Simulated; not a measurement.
## Geometry relaxation of Ti₃O (part 3 of 3)

Ti₃O (slab, 4 atoms in the cell); DFT, r2SCAN, plane waves, PAW, spin-polarised; cutoff 500 eV, 12×12×1 k-mesh, Gaussian smearing of 0.1 eV, collinear spins. The structure derives from an entry of the Crystallography Open Database. Some settings of this run were made unusual or wrong on purpose. The input holds or restrains some coordinates.

Geometry of the input (Å; fractional positions):
```
2.9358  0.0000  0.0000
-1.4679  2.5425  0.0000
0.0000  0.0000  23.6362
Ti 0.3333  0.6667  0.3596
Ti 0.6667  0.3333  0.4532
Ti 0.3333  0.6667  0.5467
O  -0.1667  -0.3333  0.6195
```

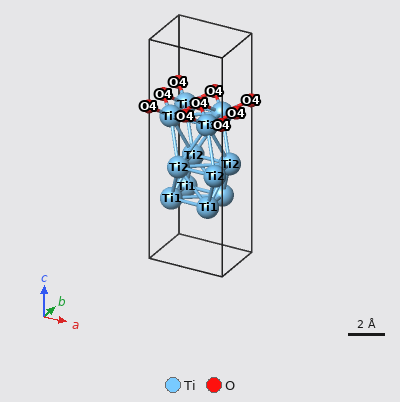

Figure 1. The geometry at step 12 of the log (ball-and-stick view of the 2 × 2 repeat of the cell, with the vacuum cut short, seen slightly off an axis; atoms are numbered from 1 in the order of the input).

## Trajectory as extended XYZ, continued
```
4
Lattice="2.9358 0.0000 0.0000 -1.4679 2.5425 0.0000 0.0000 0.0000 23.6362" Properties=species:S:1:pos:R:3:forces:R:3 step=11 energy=-8082.97203 accepted=F
Ti    0.0000    1.6950    8.5000    0.0000  -0.0054  -0.0973
Ti    1.4679    0.8446   10.6864    0.0000  -0.0001   0.1215
Ti    0.0000    1.6811   13.2177    0.0000   0.0064  -0.0220
O     0.0000   -0.0137   14.0640    0.0000  -0.0010  -0.0022
4
Lattice="2.9358 0.0000 0.0000 -1.4679 2.5425 0.0000 0.0000 0.0000 23.6362" Properties=species:S:1:pos:R:3:forces:R:3 step=12 energy=-8082.97274
Ti    0.0000    1.6950    8.5000    0.0000  -0.0134   0.0044
Ti    1.4679    0.8403   10.7060    0.0000  -0.0023  -0.0069
Ti    0.0000    1.6561   13.2298    0.0000  -0.0002   0.0002
O     0.0000   -0.0403   14.0762    0.0000   0.0158   0.0023
4
Lattice="2.9358 0.0000 0.0000 -1.4679 2.5425 0.0000 0.0000 0.0000 23.6362" Properties=species:S:1:pos:R:3:forces:R:3 step=13 energy=-8082.97303
Ti    0.0000    1.6950    8.5000    0.0000  -0.0012  -0.0016
Ti    1.4679    0.8466   10.7050    0.0000   0.0023  -0.0109
Ti    0.0000    1.6966   13.2265    0.0000  -0.0001   0.0098
O     0.0000    0.0017   14.0731    0.0000  -0.0010   0.0027
```

## Outcome

- outcome: converged under the restraints of the input
- electrons treated: 42
- free energy: −8082.9730 eV
- Fermi energy: 1.334 eV
- gap on the k-point mesh: none (metallic)
- net moment of the cell: 0.52 μB
- integrated absolute moment: 2.05 μB
- final volume: 176.43 Å³
- largest force (length of the vector) at the end, held atoms and coordinates included: 0.011 eV/Å
- hardware: 2 threads of AMD EPYC (Zen 5), 32 GiB of memory available, shared host
- wall time: 3.8 min (CPU time 7.4 min)
- peak memory: 1.2 GiB

## Remarks

This input holds a deliberate fault: a spin that needn't suit the system (`magnetization`). The run converged; whether the setting changed the result can't be told without a sound run beside it. The program warns: starting moments were lost or changed.
